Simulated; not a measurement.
Input file:

```
crystal:
  lattice:
    - [1.5651666427, 0.9036493825, 4.9385349642]
    - [-1.5651666427, 0.9036493825, 4.9385349642]
    - [0.0, -1.807298765, 4.9385349642]
  atoms:
    - { symbol: Co, position: [1.0039664447, 1.0039664447, 1.0039664447], spin: -1.75 }
    - { symbol: Co, position: [0.4970677035, 0.4970677035, 0.4970677035], spin: 2.09 }
    - { symbol: O, position: [0.3719383118, 0.3719383118, 0.3719383118] }
    - { symbol: O, position: [0.87702689, 0.87702689, 0.87702689], spin: 0.17 }
basis:
  ecutwfc: 420
kpoints:
  mp_grid: { grid: [18, 18, 18] }
hamiltonian:
  xc: pbesol
scf:
  occupations: { method: gaussian, width: 0.1 }
output:
  forces: true
  stress: true
  eigenvalues: true
  populations: true
  write_density: true
  write_potential: true
  elf: true
  volumetric_format: npy
magnetization:
  spin_polarized: true
relax:
  adjacent_minimum: "off"
  f_tol: 0.005
  max_steps: 80
  cell: { stress_tol: 0.05 }
```

Launched as:

```sh
dft run input.yaml --threads 1 --pin off --max-ram 2560MiB --backend cpu --events-out ev --progress --plain --runs-dir out
```

Below, planes, directions and counts refer to the conventional cell (a = 3.13 Å, b = 3.13 Å, c = 14.82 Å, α = 90.00°, β = 90.00°, γ = 120.00°).

The fields are those of the run's last geometry, not of the input's.

Space group R3m; a cell that goes back to a database of computed crystals (as listed there, or changed since), not necessarily the ambient phase; spin-polarised.

The calculation used DFT PBEsol, scalar-relativistic, plane waves, PAW.

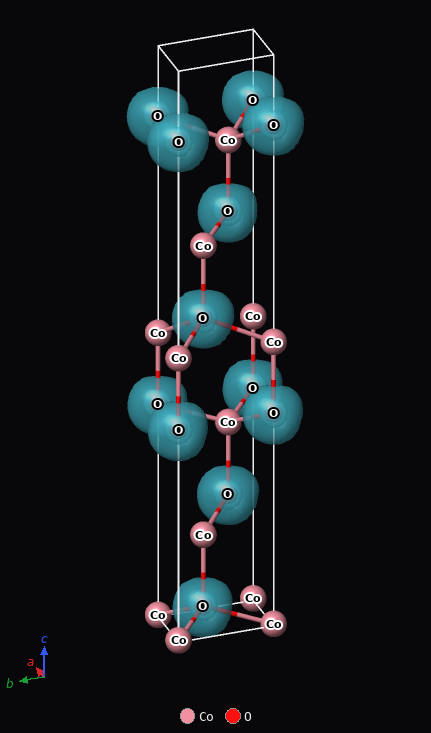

CoO. Isosurface of the ELF at 0.7 (cyan), seen at an oblique angle. Core shells and regions of very low density are left out. Sticks mark near contacts.

Core electrons are frozen (PAW), and the valence fields are smoothed inside the atomic spheres.

**Where are the electrons localised?**

The ELF exceeds this value in six regions wrapped around O (the valence shell of each), counted in one cell of 12 atoms. Regions shared between cells count once. Profiles from the grid: Co–O (1.85 Å): the ELF peaks at about 0.85 in the valence shell of O, 0.6 Å from its nucleus, and is about 0.20 at the midpoint; no shared electron pair shows on this line. Co–O (1.93 Å): the ELF peaks at about 0.85 in the valence shell of O, 0.6 Å from its nucleus, and is about 0.20 at the midpoint: no localised pair shows between them.

**Does the calculation make it a metal, or give it a gap?**

It has no gap at the Fermi level in this calculation; for some compounds with open d or f shells that is a failure of the functional, or of the magnetic order tried, and not a property.
